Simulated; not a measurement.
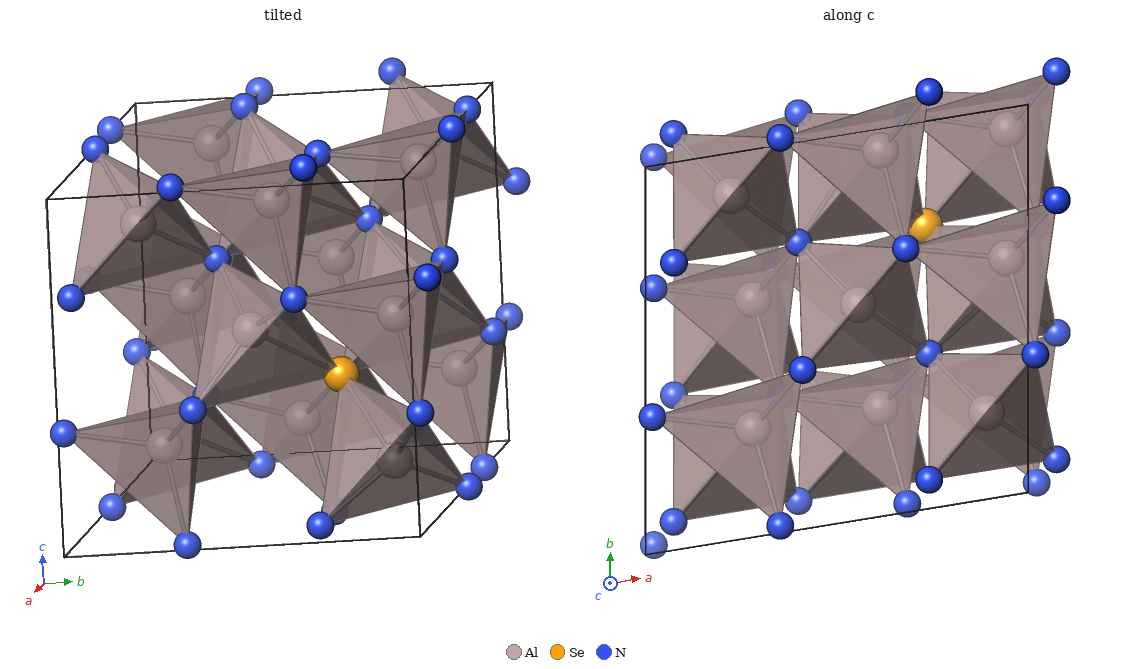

Shown here is a polyhedral view of the crystal, taken slightly off an axis and along the c axis. The simulation cell is drawn as a box. A few atoms beyond the faces are included. Cell: a = 7.387 Å, b = 7.387 Å, c = 7.387 Å, α = 78.93°, β = 78.93°, γ = 78.93°.

What structure is drawn here?

Formula: Al$_{18}$SeN$_{17}$. The lattice is rhombohedral (trigonal R) and the space group R3m (No. 160). It has 36 atoms to the cell (18 Al, 1 Se, 17 N). The neighbours of Se are four Al in a tetrahedral arrangement at about 2.3 Å. Around each N lie four Al in a distorted tetrahedral arrangement at about 1.8 to 2.0 Å. Counting contacts within bonding distance, the coordination numbers are Al 4. The bonds build a three-dimensional framework.

Its origin is a structure listed in the Materials Project, repeated into a supercell with a point defect put in. The atoms were relaxed in a fixed cell with DFT PBE, scalar-relativistic, plane waves, PAW.

Time and hardware: the PBE relaxation behind this (36 atoms in its input) took 13 s on 8 threads of Arm Neoverse V2, with a peak memory of 0.78 GiB. The host was shared with other jobs. The program was a development build.
